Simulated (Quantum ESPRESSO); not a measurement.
**AlN: phonon calculation (part 1 of 2)**

- system: AlN (4 atoms in the cell)
- method: Kohn-Sham DFT of a periodic cell, LDA, PseudoDojo 0.4.1 SR LDA standard, no spin polarisation (Quantum ESPRESSO 7.5)

The structure derives from an entry of the Crystallography Open Database.

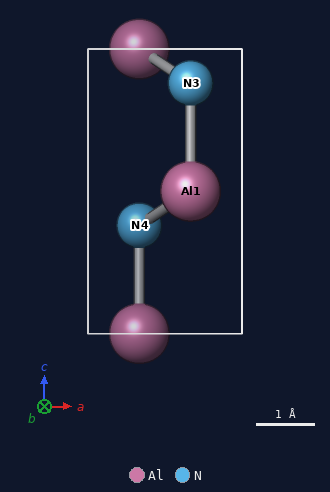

The structure (ball-and-stick view of the cell of the calculation, along the b axis; atoms are numbered from 1 in the order of the input). Near neighbours in the crystal (not all of them lie inside the picture): Al has 4 N at 1.89 Å; N has 4 Al at 1.89 Å.

## Key numbers

| quantity | value |
| --- | --- |
| outcome | converged |
| space group (tolerance 0.01 Å) | P6₃mc (186) |
| electrons treated | 16 |
| free energy | −698.9924 eV |
| Fermi energy | 9.503 eV |
| gap on the k-point mesh | 5.03 eV |
| pressure | −0.01 GPa |
| final volume | 40.59 Å³ |
| largest force (length of the vector) at the end | under 0.001 eV/Å |
| final cell | a = 3.082 Å, b = 3.082 Å, c = 4.933 Å, α = 90.00°, β = 90.00°, γ = 120.00° |
| ε∞ (xx, yy, zz) | 4.40, 4.40, 4.57 |
| Born charges (mean of the diagonal) | N3, N4 (−2.57 e); Al1, Al2 (2.56 e) |
| hardware | 1 thread of Arm Neoverse V2, 24 GiB of memory available, shared host |
| wall time | 4.6 min |
| peak memory | 0.07 GiB |

## Remarks

Also noted for this run: SCF correction compared to forces is large.

## Input
```
&CONTROL
  calculation = 'scf'
  prefix = 'pwscf'
  outdir = './tmp'
  pseudo_dir = './pseudo'
  tprnfor = .true.
  tstress = .true.
  disk_io = 'low'
/
&SYSTEM
  ibrav = 0
  nat = 4
  ntyp = 2
  ecutwfc = 84
  nbnd = 14
  occupations = 'smearing'
  smearing = 'fd'
  degauss = 0.00367493
/
&ELECTRONS
  conv_thr = 8d-10
  electron_maxstep = 120
  mixing_beta = 0.5
/
ATOMIC_SPECIES
Al    26.9815 Al.upf
N     14.0070 N.upf
CELL_PARAMETERS angstrom
   3.1130000000    0.0000000000    0.0000000000
  -1.5565000000    2.6959370820    0.0000000000
   0.0000000000    0.0000000000    4.9810000000
ATOMIC_POSITIONS crystal
Al     0.6666666667    0.3333333333    0.5000000000
Al     0.3333333333    0.6666666667    0.0000000000
N      0.6666666667    0.3333333333    0.8800000000
N      0.3333333333    0.6666666667    0.3800000000
K_POINTS automatic
6 6 4 0 0 1
```

## File relax.in
```
&CONTROL
  calculation = 'vc-relax'
  prefix = 'pwscf'
  outdir = './tmp'
  pseudo_dir = './pseudo'
  tprnfor = .true.
  tstress = .true.
  disk_io = 'low'
  nstep = 40
  forc_conv_thr = 0.0001
  etot_conv_thr = 1d-06
/
&SYSTEM
  ibrav = 0
  nat = 4
  ntyp = 2
  ecutwfc = 84
  nbnd = 14
  occupations = 'smearing'
  smearing = 'fd'
  degauss = 0.00367493
/
&ELECTRONS
  conv_thr = 8d-10
  electron_maxstep = 120
  mixing_beta = 0.5
/
&IONS
  ion_dynamics = 'bfgs'
/
&CELL
  cell_dynamics = 'bfgs'
  press = 0
  press_conv_thr = 0.2
/
ATOMIC_SPECIES
Al    26.9815 Al.upf
N     14.0070 N.upf
CELL_PARAMETERS angstrom
   3.1130000000    0.0000000000    0.0000000000
  -1.5565000000    2.6959370820    0.0000000000
   0.0000000000    0.0000000000    4.9810000000
ATOMIC_POSITIONS crystal
Al     0.6666666667    0.3333333333    0.5000000000
Al     0.3333333333    0.6666666667    0.0000000000
N      0.6666666667    0.3333333333    0.8800000000
N      0.3333333333    0.6666666667    0.3800000000
K_POINTS automatic
6 6 4 0 0 1
```

## File scf2.in
```
&CONTROL
  calculation = 'scf'
  prefix = 'pwscf'
  outdir = './tmp'
  pseudo_dir = './pseudo'
  tprnfor = .true.
  tstress = .true.
  disk_io = 'low'
/
&SYSTEM
  ibrav = 0
  nat = 4
  ntyp = 2
  ecutwfc = 84
  nbnd = 14
  occupations = 'fixed'
/
&ELECTRONS
  conv_thr = 1d-13
  electron_maxstep = 120
  mixing_beta = 0.5
  startingpot = 'file'
  startingwfc = 'file'
/
ATOMIC_SPECIES
Al    26.9815 Al.upf
N     14.0070 N.upf
CELL_PARAMETERS angstrom
   3.0822480565    0.0000000000    0.0000000000
  -1.5411240282    2.6693051177    0.0000000000
   0.0000000000    0.0000000000    4.9329950755
ATOMIC_POSITIONS crystal
Al     0.6666666667    0.3333333333    0.4990004618
Al     0.3333333333    0.6666666667   -0.0009995382
N      0.6666666667    0.3333333333    0.8809995382
N      0.3333333333    0.6666666667    0.3809995382
K_POINTS automatic
6 6 4 0 0 1
```

## File ph.in
```
phonons of AlN
&INPUTPH
  prefix = 'pwscf'
  outdir = './tmp'
  tr2_ph = 1d-16
  fildyn = 'dyn'
  niter_ph = 60
  alpha_mix(1) = 0.7
  epsil = .true.
/
0.0000000000 0.0000000000 0.0000000000
```

## File dynmat.in
```
&INPUT
  fildyn = 'dyn'
  asr = 'crystal'
  lperm = .true.
  filout = 'dynmat.eig'
/
```

## File dynmat_lo.in
```
&INPUT
  fildyn = 'dyn'
  asr = 'crystal'
  filout = 'dynmat_lo.eig'
  q(1) = 0
  q(2) = 0
  q(3) = 1
/
```

Launched with:
```bash
OMP_NUM_THREADS=1 pw.x -in pw.in > pw.out
OMP_NUM_THREADS=1 pw.x -in relax.in > relax.out
OMP_NUM_THREADS=1 pw.x -in scf2.in > scf2.out
OMP_NUM_THREADS=1 ph.x -in ph.in > ph.out
OMP_NUM_THREADS=1 dynmat.x -in dynmat.in > dynmat.out
OMP_NUM_THREADS=1 dynmat.x -in dynmat_lo.in > dynmat_lo.out
```

## Log
```
This program is part of the open-source Quantum ESPRESSO suite
     for quantum simulation of materials; please cite
         "P. Giannozzi et al., J. Phys.:Condens. Matter 21 395502 (2009);
         "P. Giannozzi et al., J. Phys.:Condens. Matter 29 465901 (2017);
         "P. Giannozzi et al., J. Chem. Phys. 152 154105 (2020);
          URL
     in publications or presentations arising from this work. More details at

     Message from routine setup:
     using ibrav=0 with symmetry is DISCOURAGED, use correct ibrav instead

     G-vector sticks info
     --------------------
     sticks:   dense  smooth     PW     G-vecs:    dense   smooth      PW
     Sum         805     805    241                29383    29383    4685

     Using Slab Decomposition

     bravais-lattice index     =            0
     lattice parameter (alat)  =       5.8827  a.u.
     unit-cell volume          =     282.0993 (a.u.)^3
     number of atoms/cell      =            4
     number of atomic types    =            2
     number of electrons       =        16.00
     number of Kohn-Sham states=           14
     kinetic-energy cutoff     =      84.0000  Ry
     charge density cutoff     =     336.0000  Ry
     scf convergence threshold =      8.0E-10
     mixing beta               =       0.5000
     number of iterations used =            8  plain     mixing
     Exchange-correlation= SLA  PW   NOGX NOGC
                           (   1   4   0   0   0   0   0)

     celldm(1)=   5.882717  celldm(2)=   0.000000  celldm(3)=   0.000000
     celldm(4)=   0.000000  celldm(5)=   0.000000  celldm(6)=   0.000000

     crystal axes: (cart. coord. in units of alat)
               a(1) = (   1.000000   0.000000   0.000000 )
               a(2) = (  -0.500000   0.866025   0.000000 )
               a(3) = (   0.000000   0.000000   1.600064 )

     reciprocal axes: (cart. coord. in units 2 pi/alat)
               b(1) = (  1.000000  0.577350 -0.000000 )
               b(2) = (  0.000000  1.154701  0.000000 )
               b(3) = (  0.000000 -0.000000  0.624975 )

     PseudoPot. # 1 for Al read from file:
     Al.upf
     Pseudo is Norm-conserving + core correction, Zval =  3.0
     Generated using ONCVPSP code by D. R. Hamann
     Using radial grid of 1854 points,  6 beta functions with:
                l(1) =   0
                l(2) =   0
                l(3) =   1
                l(4) =   1
                l(5) =   2
                l(6) =   2

     PseudoPot. # 2 for N  read from file:
     N.upf
     Pseudo is Norm-conserving + core correction, Zval =  5.0
     Generated using ONCVPSP code by D. R. Hamann
     Using radial grid of 1058 points,  4 beta functions with:
                l(1) =   0
                l(2) =   0
                l(3) =   1
                l(4) =   1

     atomic species   valence    mass     pseudopotential
     Al                3.00    26.98150     Al( 1.00)
     N                 5.00    14.00700     N ( 1.00)

     12 Sym. Ops. (no inversion) found ( 6 have fractional translation)

   Cartesian axes

     site n.     atom                  positions (alat units)
         1        Al     tau(   1) = (   0.5000000   0.2886751   0.8000321  )
         2        Al     tau(   2) = (  -0.0000000   0.5773503   0.0000000  )
         3        N      tau(   3) = (   0.5000000   0.2886751   1.4080565  )
         4        N      tau(   4) = (  -0.0000000   0.5773503   0.6080244  )

     number of k points=    14  Fermi-Dirac smearing, width (Ry)=  0.0037
                       cart. coord. in units 2pi/alat
        k(    1) = (   0.0000000   0.0000000   0.0781219), wk =   0.0277778
        k(    2) = (   0.0000000   0.0000000   0.2343656), wk =   0.0277778
        k(    3) = (   0.0000000   0.1924501   0.0781219), wk =   0.1666667
        k(    4) = (   0.0000000   0.1924501   0.2343656), wk =   0.1666667
        k(    5) = (   0.0000000   0.3849002   0.0781219), wk =   0.1666667
        k(    6) = (   0.0000000   0.3849002   0.2343656), wk =   0.1666667
        k(    7) = (   0.0000000  -0.5773503   0.0781219), wk =   0.0833333
        k(    8) = (   0.0000000  -0.5773503   0.2343656), wk =   0.0833333
        k(    9) = (   0.1666667   0.2886751   0.0781219), wk =   0.1666667
        k(   10) = (   0.1666667   0.2886751   0.2343656), wk =   0.1666667
        k(   11) = (   0.1666667   0.4811252   0.0781219), wk =   0.3333333
        k(   12) = (   0.1666667   0.4811252   0.2343656), wk =   0.3333333
        k(   13) = (   0.3333333   0.5773503   0.0781219), wk =   0.0555556
        k(   14) = (   0.3333333   0.5773503   0.2343656), wk =   0.0555556

     Dense  grid:    29383 G-vectors     FFT dimensions: (  36,  36,  60)

     Initial potential from superposition of free atoms

     starting charge      15.9956, renormalised to      16.0000
     Starting wfcs are   16 randomized atomic wfcs

     Self-consistent Calculation

     iteration #  1     ecut=    84.00 Ry     beta= 0.50
     Davidson diagonalization with overlap
     ethr =  1.00E-02,  avg # of iterations =  4.0

     total energy              =     -51.00887193 Ry
     estimated scf accuracy    <       1.20119241 Ry

     iteration #  2     ecut=    84.00 Ry     beta= 0.50
     Davidson diagonalization with overlap
     ethr =  7.51E-03,  avg # of iterations =  2.0

     total energy              =     -51.34985059 Ry
     estimated scf accuracy    <       0.15927565 Ry

     iteration #  3     ecut=    84.00 Ry     beta= 0.50
     Davidson diagonalization with overlap
     ethr =  9.95E-04,  avg # of iterations =  1.4

     total energy              =     -51.37019869 Ry
     estimated scf accuracy    <       0.01011632 Ry

     iteration #  4     ecut=    84.00 Ry     beta= 0.50
     Davidson diagonalization with overlap
     ethr =  6.32E-05,  avg # of iterations =  5.7

     total energy              =     -51.37296909 Ry
     estimated scf accuracy    <       0.00639898 Ry

     iteration #  5     ecut=    84.00 Ry     beta= 0.50
     Davidson diagonalization with overlap
     ethr =  4.00E-05,  avg # of iterations =  1.4

     total energy              =     -51.37300066 Ry
     estimated scf accuracy    <       0.00083309 Ry

     iteration #  6     ecut=    84.00 Ry     beta= 0.50
     Davidson diagonalization with overlap
     ethr =  5.21E-06,  avg # of iterations =  4.6

     total energy              =     -51.37324148 Ry
     estimated scf accuracy    <       0.00001483 Ry

     iteration #  7     ecut=    84.00 Ry     beta= 0.50
     Davidson diagonalization with overlap
     ethr =  9.27E-08,  avg # of iterations =  2.7

     total energy              =     -51.37324223 Ry
     estimated scf accuracy    <       0.00000745 Ry

     iteration #  8     ecut=    84.00 Ry     beta= 0.50
     Davidson diagonalization with overlap
     ethr =  4.65E-08,  avg # of iterations =  1.3

     total energy              =     -51.37324251 Ry
     estimated scf accuracy    <       0.00000083 Ry

     iteration #  9     ecut=    84.00 Ry     beta= 0.50
     Davidson diagonalization with overlap
     ethr =  5.18E-09,  avg # of iterations =  2.1

     total energy              =     -51.37324269 Ry
     estimated scf accuracy    <       0.00000002 Ry

     iteration # 10     ecut=    84.00 Ry     beta= 0.50
     Davidson diagonalization with overlap
     ethr =  1.37E-10,  avg # of iterations =  3.8

     total energy              =     -51.37324270 Ry
     estimated scf accuracy    <          1.2E-09 Ry

     iteration # 11     ecut=    84.00 Ry     beta= 0.50
     Davidson diagonalization with overlap
     ethr =  7.44E-12,  avg # of iterations =  2.0

     End of self-consistent calculation

          k = 0.0000 0.0000 0.0781 (  3669 PWs)   bands (ev):

    -8.1327  -6.0977   0.9891   5.9807   5.9807   6.4445   6.5891   6.5891
    11.3333  13.3994  17.1610  17.7691  17.7691  19.2310

          k = 0.0000 0.0000 0.2344 (  3676 PWs)   bands (ev):

    -7.6626  -6.8528   2.4589   4.5648   6.1521   6.1521   6.4041   6.4041
    12.6704  13.4865  16.7848  17.5263  17.8623  17.8624

          k = 0.0000 0.1925 0.0781 (  3679 PWs)   bands (ev):
```
